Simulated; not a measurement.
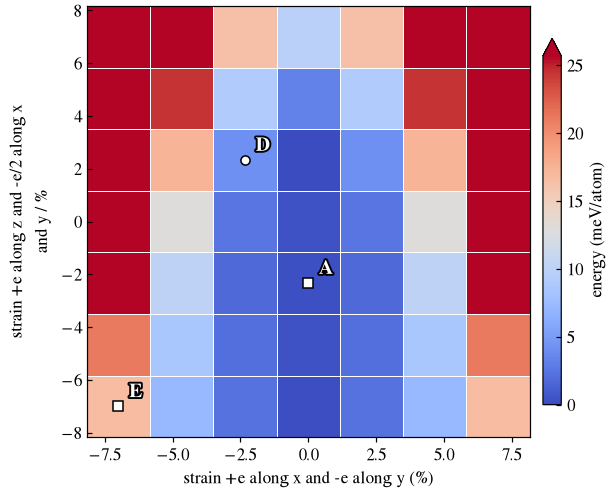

In (I4/mmm, No. 139; 1 atom in the cell). The energy is mapped over two homogeneous strains (x along [1 0 0], y along [0 1 0], z along [0 0 1] of the conventional cell). Coordinates scanned: (1) strain +e along x and -e along y; (2) strain +e along z and -e/2 along x and y. Nothing is relaxed (symmetry fixes all fractional coordinates). The grid has 7 × 7 points; 28 points were computed and 21 follow by symmetry. Points are written as (first, second). Energies: meV/atom, counted from the lowest grid point. The calculation used an electronic-structure code, DFT LDA, scalar-relativistic, plane waves, PAW. Settings: cutoff 420 eV, k-mesh 20×20×20, gaussian smearing 0.15 eV, no spin polarisation.

Drawn: one coloured cell a grid point, one colour for all values above the top of the scale, lettered points.

Is E the lowest point of the computed grid?

Answer. No. E lies 16.8 meV/atom above the lowest grid point, which is at (0.00 %, 2.33 %).

Which space group has the cell at each letter?

Answer. A: I4/mmm; D: Immm; E: Immm.

The run behind this took 13 min of wall time on one thread of Arm Neoverse N1. The command was `dft run input.yaml --threads 1 --pin off --max-ram 2048MiB --backend cpu --events-out ev --progress --plain --runs-dir out`. The host was shared with other jobs. The program was a development build.
